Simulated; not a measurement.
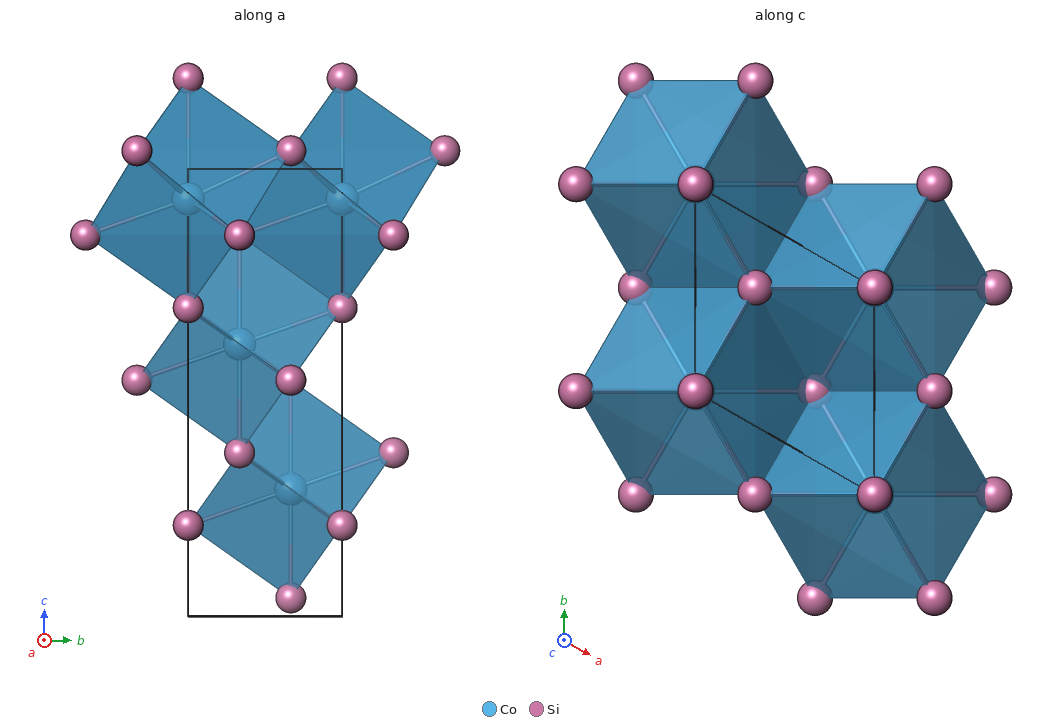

Structure drawing (polyhedral), viewed along the a axis and along the c axis. Thin lines show the conventional unit cell, with boundary atoms drawn in all their periodic places. A few atoms beyond the faces are included.

CoSi2, space group P3m1 (No. 156), a = 3.76 Å, b = 3.76 Å, c = 9.45 Å, α = 90.00°, β = 90.00°, γ = 120.00°.

Run with DFT PBEsol, scalar-relativistic, plane waves, PAW and these settings: cutoff 420 eV, k-points about 0.14 Å⁻¹ apart, Gaussian smearing of 0.15 eV, no spin polarisation (a spin-restricted run, not always the ground state).

**How large a gap does the method give, if there is one?**

No gap: in this calculation bands cross the Fermi level.

**What is the pressure at this volume?**

The computed pressure is -4.0 GPa (stretched: it would shrink).

Its origin is a structure as deposited in the Crystallography Open Database. The crystal was then opened or pressed together across a cut. It was run through an electronic-structure code as a DFT input.

At this level of theory the run's own cell isn't at rest (forces up to 1.4 eV/Å), so its distances can differ from those at equilibrium, the more so the softer the solid.

Run time: the PBEsol single point behind this (9 atoms in its input) took 40 s (wall time) on 2 threads of Arm Neoverse V1, with a peak memory of 0.65 GiB. The command was `dft run input.yaml --threads 2 --pin off --max-ram 5120MiB --backend cpu --events-out ev --progress --plain --runs-dir out`. The host was shared, and the program was a development build.
